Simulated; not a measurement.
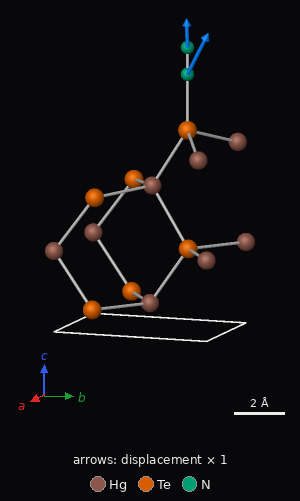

A constrained relaxation of a slab of composition Hg₂Te₂N (cut from the F-43m phase). The starting structure is drawn; blue arrows show the displacements, at their true length.

Style: ball-and-stick. Shown: the cell of the calculation, outlined in the plane, without the vacuum, slightly off an axis.

Case: N2 put at a top Te site. The slab is the (1 1 0) face of HgTe with N2 on it. 4 atoms are held fixed.

The calculation used an electronic-structure code, DFT r2SCAN, scalar-relativistic, plane waves, PAW. (plane-wave cutoff 500 eV; k-point mesh 6 × 5 × 1; occupations gaussian; smearing width 0.1 eV; no spin polarisation; dipole correction; atoms relaxed in a fixed cell; force threshold 0.03 eV/Å; at most 70 steps)

What happened in the run?

Answer. The energy falls by 1.874 eV per cell of the calculation in 16 accepted moves (24 points after the start). The largest force component left free by the constraints goes from 4.1 to 0.022 eV/Å. The line search rejected the trial steps at points 11, 12, 16, 17, 19 of the run, counted from 0. 3 steps only repeated the SCF at the same geometry. The forces were under the threshold at step 9 (counted from 0), but the run went on from there. The largest move is that of an N atom, 1.98 Å at 27° to the normal (+c side). By element the largest moves are N 1.98 Å, Hg 0.02 Å, Te 0.01 Å. The cell stays as it was. Near-neighbour distances that change, for instance: N–Te 2.300 → 4.172 Å, N–N 1.100 → 1.093 Å. Near contacts open, among them: N–Te (2.30 → 4.17 Å).

Limits of the set-up: the periodic images lie only 4.6 Å apart, so the values are limited by the cell's size.

Run time: the r2SCAN relaxation behind this (10 atoms in its input) took 22 min of wall time on 4 threads of Arm Neoverse V2, with a peak memory of 3.8 GiB. Launch command: `dft run input.yaml --threads 4 --pin off --max-ram 10240MiB --backend cpu --events-out ev --progress --plain --runs-dir out`. The host was shared, and the program was a development build.
